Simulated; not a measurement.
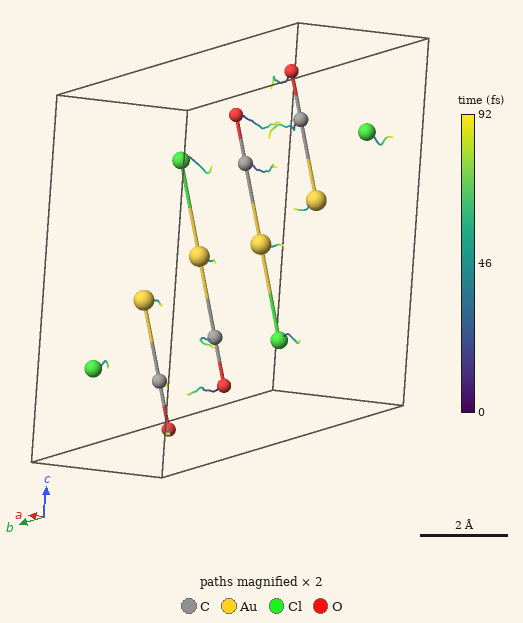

First-principles dynamics of a 16-atom cell of AuCClO (set up in Cmcm), 92 fs long. Lines trace each atom's path, coloured by time; spheres stand at the starting positions. The excursions are magnified 2 times. Seen from a free direction in the simulation cell.

Theory: DFT PBEsol, scalar-relativistic, plane waves, PAW. Settings: plane-wave cutoff 420 eV; k-point mesh 2 × 2 × 1; Fermi-Dirac smearing 0.0388 eV; volume 1.01 times that of the reference crystal; Langevin thermostat and barostat (NPT); set temperature 450 K; time step 2 fs; friction 0.005 per fs; target pressure 0 GPa.

What do the traces tell about the motion?

In the second half of the run the atoms are, in the root-mean-square, this far from where they began (common drift taken out): O 0.42 Å, C 0.24 Å, Cl 0.19 Å, Au 0.17 Å. The run lasts only 92 fs, too short to tell vibration from diffusion. The conserved quantity stays between −0.075 and 0.34 meV per atom of its start. A straight-line fit has a slope that amounts to −0.032 meV per atom over 92 fs (under 0.1 % of the mean kinetic energy), and the ripple about it is 2.4 % of the kinetic energy's fluctuation. With a drift under 2 % and a ripple under 7 %, the integration is accurate.

The run took of the order of 4 core-minutes on a shared host.
